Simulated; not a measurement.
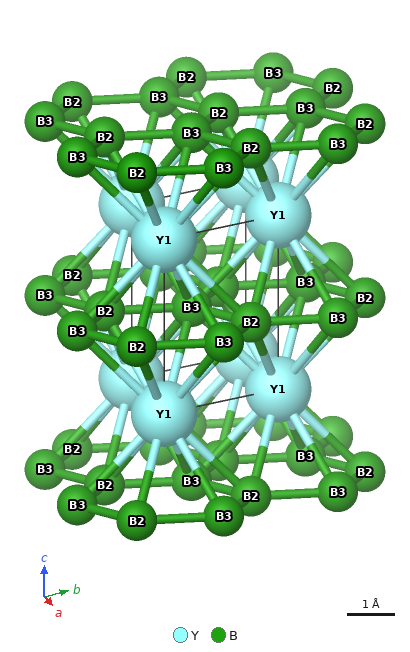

This is a symmetric starting cell of YB2. The picture is a ball-and-stick view of the cell of the calculation, seen slightly off an axis.

The calculation used DFT PBE, scalar-relativistic, plane waves, PAW. Settings: plane-wave cutoff 420 eV; k-point mesh 15 × 15 × 12; occupations gaussian; smearing width 0.1 eV; no spin polarisation.

Change: The cell is strained by +8.4 % along c and −0.6 % across it (volume +7.2 %), the atoms keeping their fractional coordinates. No relaxation follows. The starting cell wasn't computed here and needn't be at equilibrium, so the pressure needn't be due to the change alone.

Input file:
```yaml
crystal:
  lattice:
    - [3.2853986115, 0.0, 0.0]
    - [-1.6426993058, 2.8452386591, 0.0]
    - [0.0, 0.0, 4.170798415]
  atoms:
    - { symbol: "Y", position: [0.0, 0.0, 0.0] }
    - { symbol: B, position: [0.3333333333, 0.6666666667, 0.5] }
    - { symbol: B, position: [0.6666666667, 0.3333333333, 0.5] }
basis:
  ecutwfc: 420
kpoints:
  mp_grid: { grid: [15, 15, 12] }
hamiltonian:
  xc: pbe
scf:
  occupations: { method: gaussian, width: 0.1 }
output:
  forces: true
  stress: true
  eigenvalues: true
  populations: true
```

Command:
```bash
dft run input.yaml --threads 1 --pin off --max-ram 1331MiB --backend cpu --events-out ev --progress --plain --runs-dir out
```

Predict the response.

Some distances before and after: B–Y 2.709 → 2.819 Å, B–B 1.908 → 1.897 Å. The space group stays P6/mmm (No. 191). The pressure is −9.7 GPa (not all of it need come from the change, since the unchanged cell can be under pressure at this level too). The principal stresses (compression positive) are −21.3 GPa along c and −3.8 GPa across it. All forces vanish by symmetry.

The changed structure in the same view:

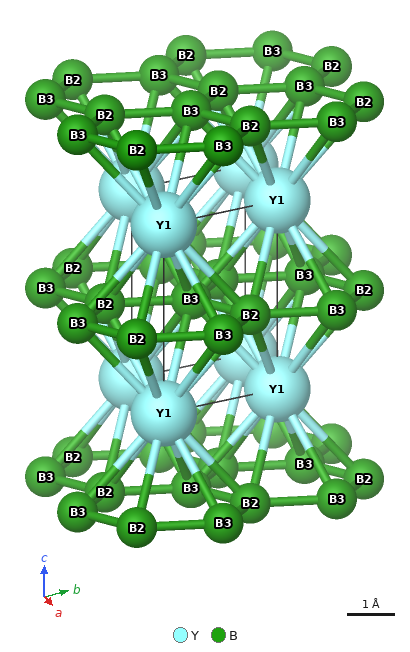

Run time: the PBE single point behind this (3 atoms in its input) took 7.1 s of wall time on one thread (processor not recorded). The program was a development build.
